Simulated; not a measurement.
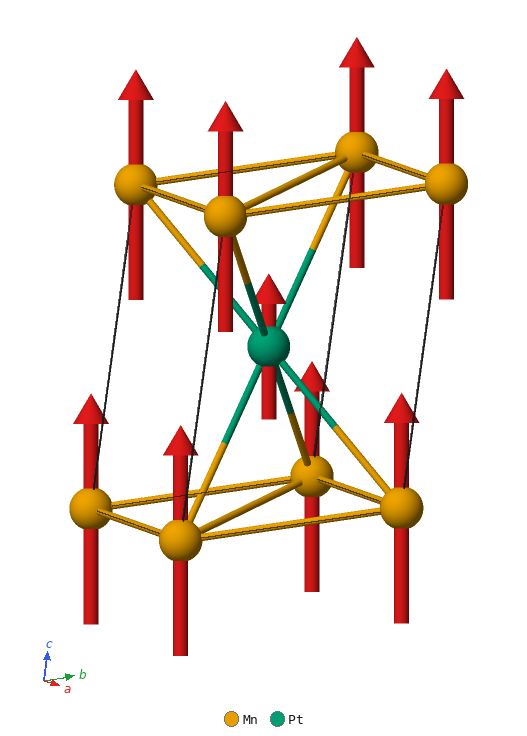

A ball-and-stick rendering, viewed slightly off an axis. One cell (the run's own, in a reduced setting) is framed, with atoms on its boundary repeated. Arrows are the site magnetic moments above 0.25 μB; longer means larger, and red and blue are up and down (without spin-orbit coupling the axis itself is arbitrary).

This is the state reached for MnPt. The numbers come from DFT PBE, scalar-relativistic, plane waves, PAW, using plane waves up to 420 eV, k-points about 0.15 Å⁻¹ apart, Gaussian smearing of 0.1 eV, collinear spins.

### Read the magnetic state from the picture.

Ferromagnetic (within this cell). Site moments: 1 Mn +3.7 μB and 1 Pt +0.3 μB. The net spin moment of the whole cell is 4.1 μB.

Its origin is a structure listed in the Materials Project, with elements exchanged, so it need not be a known form of the compound. The geometry was optimised with DFT PBE, scalar-relativistic, plane waves, PAW.

Time and hardware: the PBE cell relaxation behind this (2 atoms in its input) took 2.2 min (wall time) on one thread (processor not recorded). The program was a development build.
